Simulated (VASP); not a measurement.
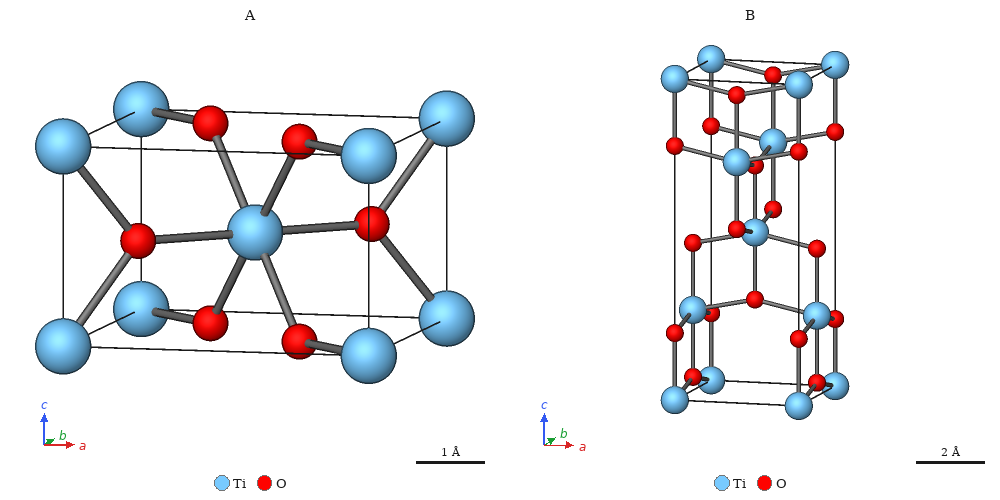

Two structures of TiO₂, each relaxed (cell and atoms) at zero pressure; conventional cells in solid outline, small ones repeated, each panel with its own scale. Alike in all runs: VASP 6.6.1; functional BLYP; dispersion D3; VASP's PAW PBE potentials, release 64 (Ti_sv, O); cutoff 600 eV; occupations fermi-dirac, width 0.05 eV; no spin polarisation; no spin-orbit coupling.

Give the type and space group of each panel.

A: rutile, P4₂/mnm; B: anatase, I4₁/amd.

Rank them by energy, lowest first.

B, then A (+17 meV/atom), static energies at zero smearing.

Could pressure favour another of these structures?

A is denser (10.7 against 11.6 Å³/atom), so pressure favours it. Setting PΔV equal to ΔE at fixed volumes gives a first estimate of 3.1 GPa for the crossing; compression of both forms, other phases and heat would move it.

Collect the results in a table.

| panel | space group | E − E(lowest) (meV/atom) | volume (Å³/atom) | gap (eV) |
| --- | --- | --- | --- | --- |
| B | I4₁/amd | 0 | 11.6 | 2.04 |
| A | P4₂/mnm | 17 | 10.7 | 1.78 |

The starts are database entries or structure types tried for this composition, and the most stable form need not be among them. Approximate functionals can misorder forms that lie within a few tens of meV/atom, as they do the rutile and anatase forms of TiO₂. Gaps are the least found among the computed k-points; where the band edges lie elsewhere, the true gap is smaller, at times by an eV.

Caveat: semilocal functionals give gaps below the measured ones.

Run times: of two timed runs behind this (BLYP+D3 cell relaxation; inputs of 6 atoms), the shorter needed 12 min of wall time and the longer 40 min, on one MPI rank of AMD EPYC 7R43 (Zen 3) or Intel Xeon Platinum 8259CL (Skylake/Cascade Lake). Launch command: `mpirun -np 1 vasp_std > vasp.out`. The hosts were shared with other jobs.
